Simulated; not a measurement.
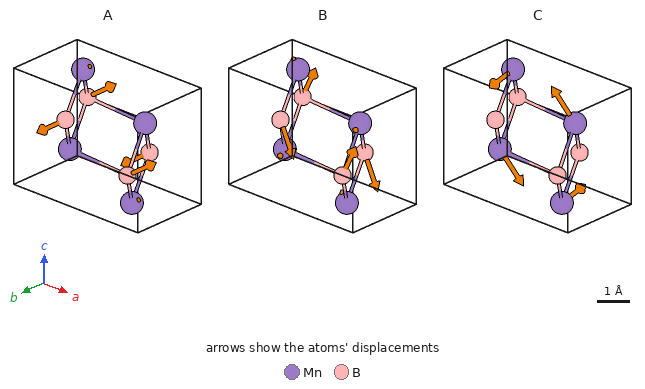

Modes of a crystal of MnB, space group Pnma (No. 62), at the zone centre. Displacements are drawn as orange arrows; their common scale and sign are arbitrary. A ball-and-stick model of the cell of the calculation, seen from a free direction.

The calculation used an electronic-structure code, DFT PBE, scalar-relativistic, plane waves, PAW.

The frequencies depend somewhat on the k-mesh and the smearing.

Question: Give the symmetry species and the selection rules of each.

Answer: A is A_u, silent by symmetry (neither infrared- nor Raman-active) (474 cm⁻¹). B is B₃u, infrared-active by symmetry (512 cm⁻¹). C is A_g, Raman-active by symmetry (265 cm⁻¹). The crystal has a centre of inversion, so no mode is both. In a metal the free carriers screen the infrared response.

Time and hardware: the PBE phonon run behind this took 30 min of wall time on one thread of AMD EPYC 9R45 (Zen 5), with a peak memory of 2.2 GiB. The host was shared, and the program was a development build.
